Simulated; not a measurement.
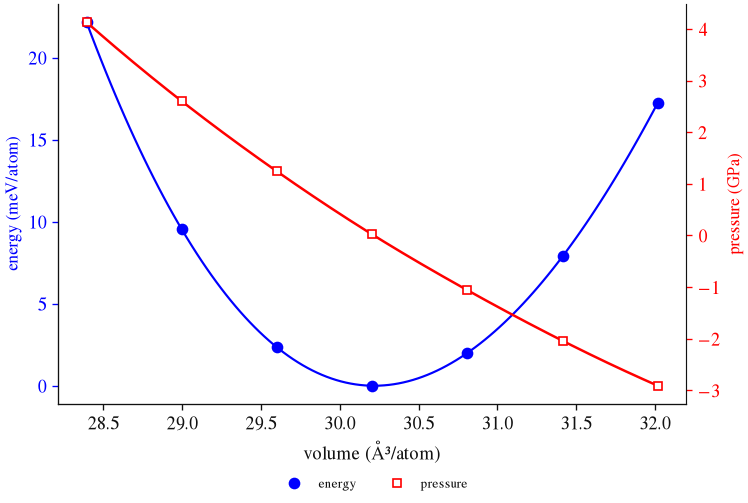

The picture above shows the energy and pressure against volume for Sb, space group R-3m (No. 166).

The given structure:
```
CELL_PARAMETERS angstrom
2.15420 1.24373 3.75800
-2.15420 1.24373 3.75800
0.00000 -2.48746 3.75800
ATOMIC_POSITIONS crystal
Sb 0.76651 0.76651 0.76651
Sb 0.23349 0.23349 0.23349
```

Calculation: all-electron LAPW DFT, no spin polarisation; energies at scaled volumes of the given cell, shape and fractions fixed, counted from the fit's minimum, third-order Birch-Murnaghan fit. Level: PBEsol.

k mesh 8×8×8; occupations Fermi–Dirac; smearing width 0.05 eV; potentials all electron LAPW, scalar relativistic; program settings basis error eV/atom 0.0005.

**Give the fitted equation-of-state parameters.**

A third-order Birch–Murnaghan fit gives V0 = 30.22 Å³/atom, B0 = 57.4 GPa and B′ = 4.6.

**Read off the course of the pressure.**

It falls from 4.13 GPa at volume 28.39 Å³/atom to −2.91 GPa at 32.02 Å³/atom, and changes sign near 30.22 Å³/atom.

Note: the atomic fractions, and in a volume scan the shape, are frozen while scaling, which makes layered, chain and framework solids too stiff.

Run time: a run of the PBEsol equation of state behind this (2 atoms in its input) took 2.3 min of wall time on one thread of Arm Neoverse V2. The host was shared with other jobs. The program was a development build.
